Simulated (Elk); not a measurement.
Read the following structure.

```yaml
crystal:
  lattice:
    - [3.21706, 0.00000, 0.00000]
    - [0.00000, 3.21706, 0.00000]
    - [0.00000, 0.00000, 3.07339]
  atoms:
    - { symbol: Pt, position: [0.00000, 0.00000, 0.00000] }
    - { symbol: Pt, position: [0.50000, 0.50000, 0.50000] }
```

**What crystal do these data define?**

The element is platinum. The structure has I4/mmm (No. 139) symmetry and a body-centred tetragonal lattice. The cell holds two atoms.

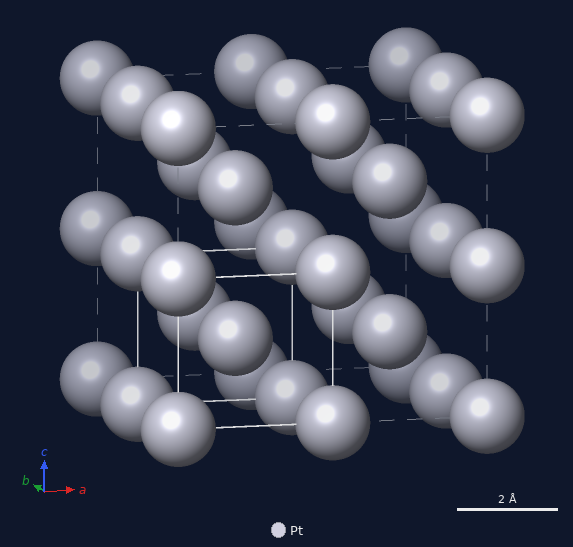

Drawn in the spheres-only manner and seen slightly off an axis. The solid box is one conventional unit cell, and 2×2×2 cells are shown. Colours: platinum light grey.

Provenance: a structure listed in the Materials Project. The cell was then strained or its atoms displaced on purpose. It was the input of a calculation with Elk.

Time and hardware: the Elk run behind this took 85 s (wall time) on one thread (processor not recorded).
